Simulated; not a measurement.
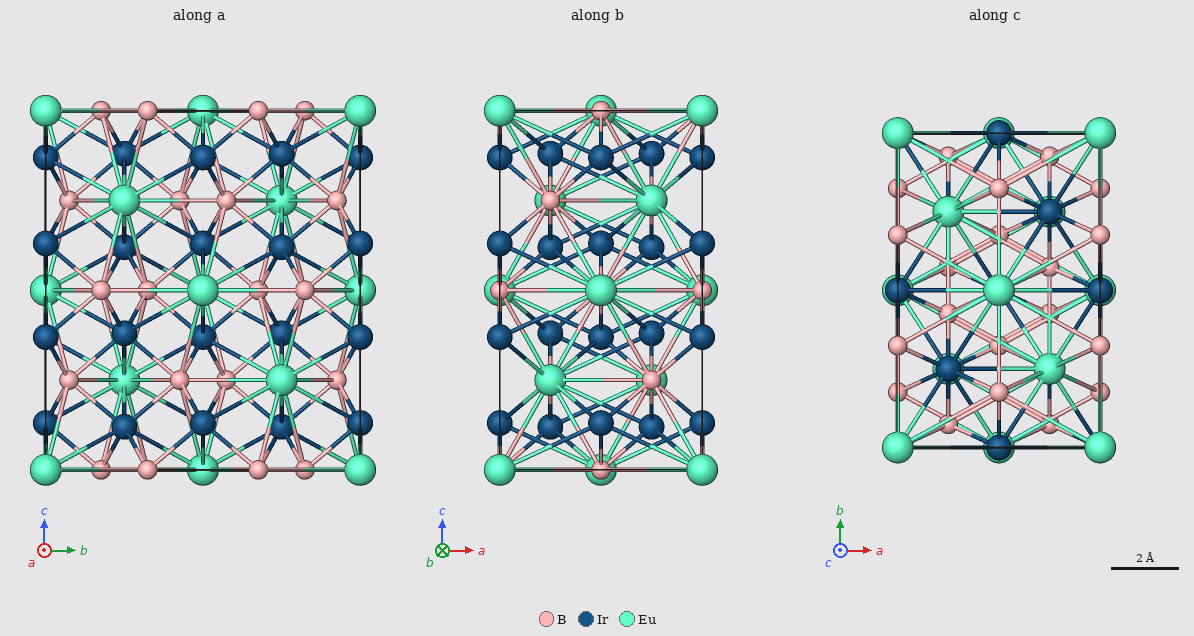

Shown here is a ball-and-stick view of the crystal, taken along the a axis, along the b axis and along the c axis. The parallelepiped is the conventional unit cell.

The box has a = 6.064 Å, b = 9.420 Å, c = 10.760 Å, α = 90.00°, β = 90.00°, γ = 90.00°.

Connected in the drawing: B–Eu up to 3.67 Å, B–Ir up to 2.66 Å, Eu–Ir up to 3.51 Å (cut-off distances).

The composition is EuB$_{2}$Ir$_{2}$.

### To which lattice type does it belong?

Face-centred orthorhombic.

### What does the coordination shell of B look like?

Each B has five Eu and four Ir (about 3.1 to 3.5 Å to Eu, 2.1 to 2.2 Å to Ir).

### Describe the bonded network.

The bonds build a three-dimensional framework.

Note that this is a structure as deposited in the Crystallography Open Database, scaled to 102.5 % of the listed volume, and that it hasn't been relaxed. A calculation with the program used it as input.

Run time: the run behind this (10 atoms in its input) needed 57 s on 2 threads (processor not recorded). The program was a development build.
